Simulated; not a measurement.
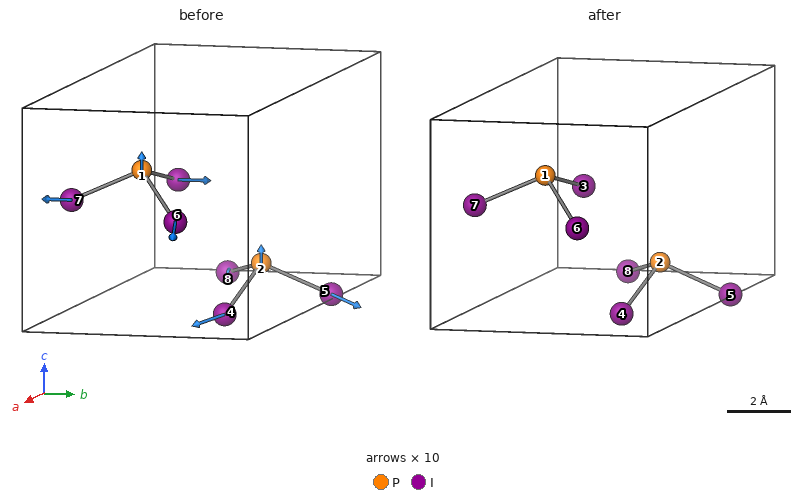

The structure of solid PI₃ (built on the database structure type) before (left) and after (right) a relaxation, at one scale. The blue arrows give the displacements (the part carried along by the change of the cell is left out), magnified 10 times.

Style: ball-and-stick. Shown: the cell of the calculation, from a free direction.

Theory: DFT, PBE-D3(BJ), plane waves, PAW. (plane-wave cutoff 420 eV; k-point mesh 6 × 6 × 4; occupations fermi dirac; smearing width 0.02 eV; no spin polarisation; cell and atoms relaxed; force threshold 0.005 eV/Å)

**Describe what moved and what it gained.**

The energy falls by 18.0 meV per atom in 5 accepted moves (6 points after the start). Largest force component: 0.24 eV/Å at the start, 0.0024 eV/Å at the end. Pressure: −0.33 GPa at the start and 0.00 GPa at the end. The SCF was repeated once at an unchanged geometry on a basis and grid sized afresh for the cell, which shifted the energy by 0.5 meV per atom at most. The largest moves relative to the cell, 0.12 Å, are those of I3, I4, I5, I6, I7 and I8. I4 goes along [3 −3 −1]. Largest moves by element: I 0.12 Å, P 0.07 Å. The drawn cell changes as follows: a = b 7.275 → 6.992 Å (−3.9 %), c 7.639 → 7.162 Å (−6.2 %); the volume changes by −13.4 %. Among the contacts that change: P1–I3 2.475 → 2.496 Å. The space group stays P6_3 (No. 173).

Run time: the PBE-D3(BJ) relaxation behind this (8 atoms in its input) took 82 s of wall time on 4 threads of Arm Neoverse V1, with a peak memory of 1 GiB. Command: `dft run input.yaml --threads 4 --pin off --max-ram 5529MiB --backend cpu --events-out ev --progress --plain --runs-dir out`. The host was shared, and the program was a development build.
